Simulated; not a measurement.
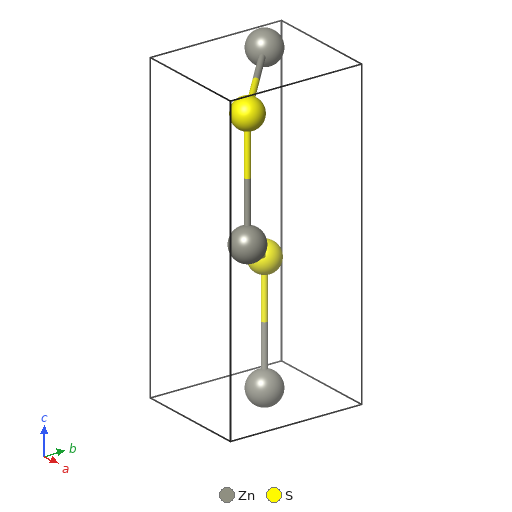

System: ZnS, space group P6_3mc (No. 186). The picture shows the conventional cell.

Starting cell:
```
CELL_PARAMETERS angstrom
3.81100 0.00000 0.00000
-1.90550 3.30040 0.00000
0.00000 0.00000 6.23400
ATOMIC_POSITIONS crystal
Zn 0.33333 0.66667 0.00000
Zn 0.66667 0.33333 0.50000
S 0.33333 0.66667 0.38500
S 0.66667 0.33333 0.88500
```

Input of one of the runs behind the figure:
```
crystal:
  lattice:
    - [3.8236600001, 0.0, 0.0]
    - [-1.9118300001, 3.3113866955, 0.0]
    - [0.0, 0.0, 6.2547111156]
  atoms:
    - { symbol: Zn, position: [0.3333333333, 0.6666666667, 0.0] }
    - { symbol: Zn, position: [0.6666666667, 0.3333333333, 0.5] }
    - { symbol: S, position: [0.3333333333, 0.6666666667, 0.385] }
    - { symbol: S, position: [0.6666666667, 0.3333333333, 0.885] }
kpoints:
  mp_grid: { grid: [8, 8, 5] }
  band_path:
    path:
      - [0.0, 0.0, 0.0]
      - [0.5, 0.0, 0.0]
      - [0.3333333333, 0.3333333333, 0.0]
      - [0.0, 0.0, 0.0]
      - [0.0, 0.0, 0.5]
      - [0.5, 0.0, 0.5]
      - [0.3333333333, 0.3333333333, 0.5]
      - [0.0, 0.0, 0.5]
      - [0.5, 0.0, 0.5]
    npoints: 5
scf:
  occupations: { method: fermi_dirac, width: 0.03 }
hamiltonian:
  xc: pbe
  pseudopotentials: { kind: all_electron, lapw: { basis_error: 0.001 } }
output:
  forces: true
  stress: true
  eigenvalues: true
```

Launched with:
```bash
dft run input.yaml --threads 1 --pin off --max-ram 4096MiB --backend cpu --events-out ev --progress --plain --runs-dir out
```

Computed with an electronic-structure code: periodic Kohn-Sham DFT of a crystal at fixed atoms, scaled to the stated factor times the given cell; pressure positive in compression, energy less spherical unpolarised free atoms. Level: PBE.

- method: all-electron LAPW
- relativity: scalar
- k mesh: 8×8×5
- occupations: Fermi–Dirac
- smearing width: 0.03 eV
- basis error target: 1 (meV/atom)
- nucleus: Gaussian

V(given) is 19.60 Å³/atom.

What does the calculation give for the energy less free atoms and pressure against V/V(given)? The V/V(given) takes the values 0.94, 0.98, 1.01, 1.04.

The energy less free atoms falls from −3.3709 eV/atom at V/V(given) 0.94 to −3.4118 eV/atom at 1.04. The pressure falls from 7.932 GPa at V/V(given) 0.94 to −0.507 GPa at 1.04, and changes sign near 1.03.

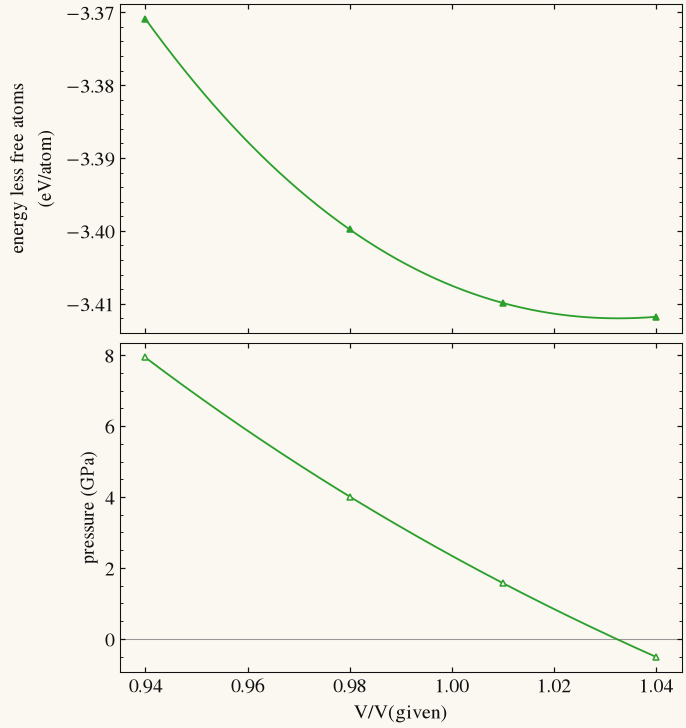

Note: the atomic fractions, and in a volume scan the shape, are frozen while scaling, which makes layered, chain and framework solids too stiff.

Cost: 4 timed runs behind this (inputs of 4 atoms) took 34 to 41 s of wall time each, on one thread of Intel Xeon Platinum 8488C (Sapphire Rapids). The hosts were shared with other jobs. The program was a development build.
